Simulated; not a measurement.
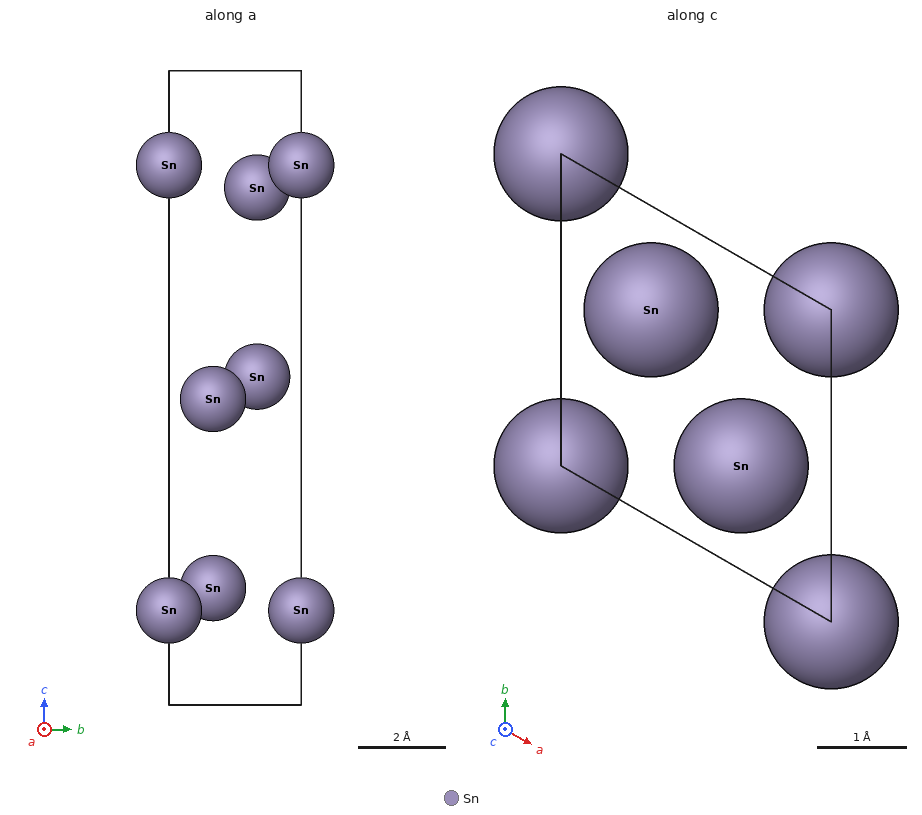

A spheres-only rendering, viewed along the a axis and along the c axis. The wireframe shows the conventional unit cell.

Sn, space group R-3m (No. 166), a = 3.53 Å, b = 3.53 Å, c = 14.67 Å, α = 90.00°, β = 90.00°, γ = 120.00°.

Level of theory and settings: DFT PBEsol, scalar-relativistic, plane waves, PAW, a cutoff energy of 420 eV, k-points about 0.14 Å⁻¹ apart, Gaussian smearing of 0.1 eV, no spin polarisation.

> What is the electronic character?

No gap: in this calculation bands cross the Fermi level.

> What is the pressure at this volume?

The computed pressure is 106.2 GPa (compressed: it would expand). The stress isn't hydrostatic: its largest component is 152.3 GPa in size.

The initial geometry was a structure as deposited in the Crystallography Open Database, with elements exchanged, so it need not be a known form of the compound. The cell was then strained or its atoms displaced on purpose. The program was used for an electronic-structure calculation on it.

At this level of theory the cell isn't at rest (compressed, at 106 GPa and forces up to 10.2 eV/Å), so its distances can differ from those at equilibrium, the more so the softer the solid.

The PBEsol single point behind this (2 atoms in its input) needed 40 s of wall time on one thread (processor not recorded). Launch command: `dft run input.yaml --threads 1 --pin off --max-ram 1331MiB --backend cpu --events-out ev --progress --plain --runs-dir out`. The program was a development build.
